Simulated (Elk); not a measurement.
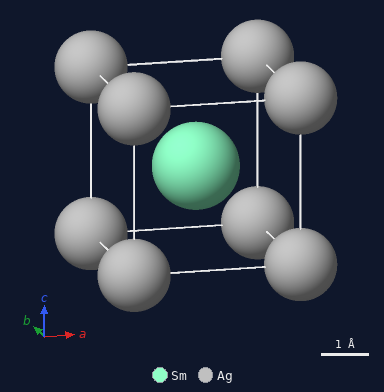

Spheres-only representation of a periodic structure, projected slightly off an axis. The conventional unit cell is outlined; an atom on or near a face, edge or corner is repeated at each equivalent position.

The cell is given by a = 3.686 Å, b = 3.686 Å, c = 3.686 Å, α = 90.00°, β = 90.00°, γ = 90.00°.

> Read off the composition.

SmAg. The cell holds 1 Sm, 1 Ag, counting shared atoms by their share.

> What space-group symmetry does the structure have?

Pm-3m (No. 221), with Sm on 1b and Ag on 1a.

> Which textbook structure type do you recognise?

Caesium chloride (CsCl, B2) type.

The cell started as a structure listed in the Materials Project. Earlier steps of the study may have refined or changed the cell and positions. Elk was used for an electronic-structure calculation on it.

Time and hardware: the Elk run behind this (2 atoms in its input) took 3.7 min on one thread (processor not recorded).
